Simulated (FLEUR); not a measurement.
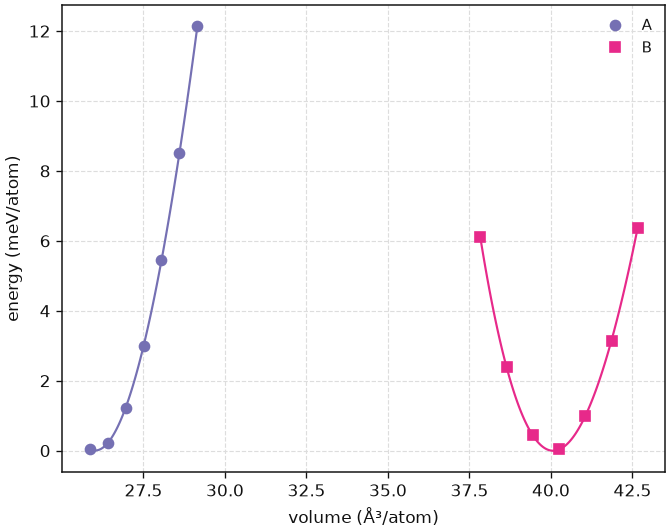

The figure compares two calculations of the energy against volume, each curve from its own zero. The first is for RbBr, space group Fm-3m (No. 225).

The cell holds 2 atoms.

How it was computed, with FLEUR MaX-R8.1 (later development tree): all-electron LAPW DFT, no spin polarisation; energies at scaled volumes of the given cell, shape and fractions fixed, counted from the fit's minimum, third-order Birch-Murnaghan fit. Level: PBEsol.

- k mesh: 7×7×7
- occupations: Fermi–Dirac
- smearing width: 0.05 eV
- potentials: all electron
- program settings: basis FLAPW, kmax 4.1 1/bohr

In the second, Br is replaced by H on all its sites, which gives RbH in the same structure. The second calculation uses k mesh 8×8×8.

Q: Which of A and B is the second calculation, and what did the change do?

A: A. The equilibrium volume falls from 40.07 to 26.02 Å³/atom (−35 %) and the bulk modulus falls from 13.9 to 12.4 GPa (−11 %).

V0 and the bulk modulus come from third-order Birch–Murnaghan fits.
